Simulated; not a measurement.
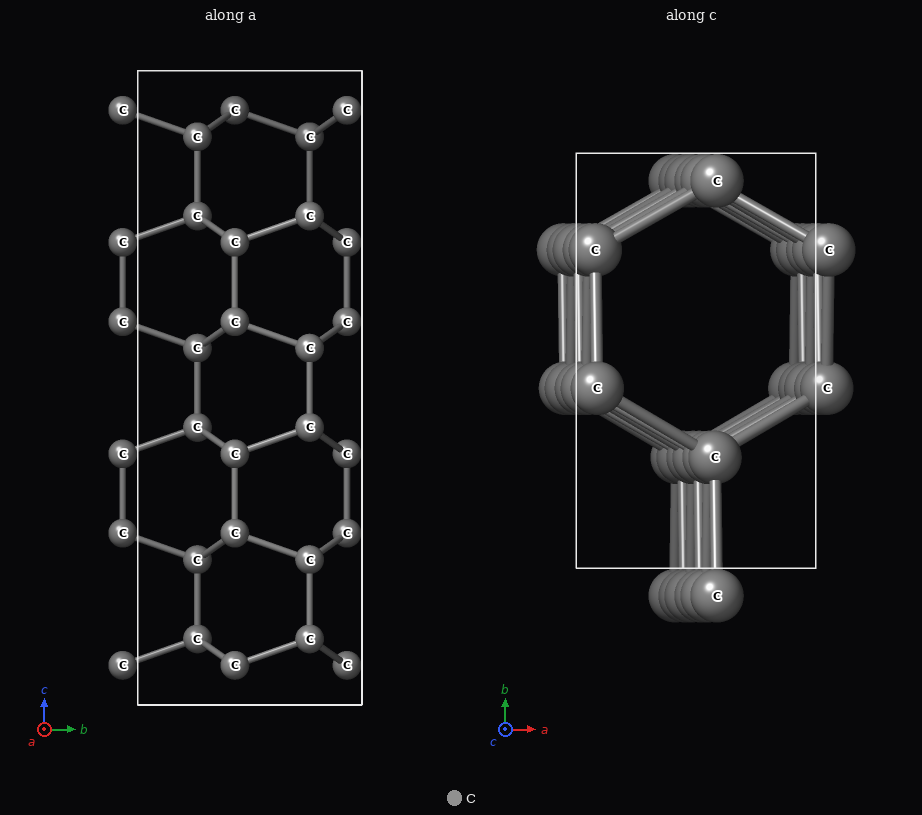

Structure drawing (ball-and-stick), viewed along the a axis and along the c axis. The wireframe shows the conventional unit cell.

C, space group C2 (No. 5), a = 2.52 Å, b = 4.37 Å, c = 12.37 Å, α = 90.00°, β = 92.34°, γ = 90.00°.

Theory: DFT LDA, scalar-relativistic, plane waves, PAW. Numerical settings: plane waves up to 420 eV, k-points about 0.29 Å⁻¹ apart, Gaussian smearing of 0.05 eV, no spin polarisation.

Question: What is the electronic character?

Answer: An insulator at this level, with a gap of 3.12 eV on the k-mesh (the true edges may lie between mesh points, so the gap can be somewhat smaller).

Question: Would the cell expand or shrink if it could?

Answer: The computed pressure is -11.7 GPa (stretched: it would shrink). The stress isn't hydrostatic: its largest component is 23.0 GPa in size.

The model was built from an entry, possibly a prediction, of the Crystallography Open Database. The cell was then strained or its atoms displaced on purpose. It went into a calculation with the program.

At this level of theory the cell isn't at rest (stretched, at -12 GPa and forces up to 3.3 eV/Å), so its distances can differ from those at equilibrium, the more so the softer the solid.

The LDA single point behind this (12 atoms in its input) took 2.4 s of wall time on 2 threads of Intel Xeon 6975P-C (Granite Rapids), with a peak memory of 0.41 GiB. Launch command: `dft run input.yaml --threads 2 --pin off --max-ram 5120MiB --backend cpu --events-out ev --progress --plain --runs-dir out`. The host was shared, so the time is rough. The program was a development build.
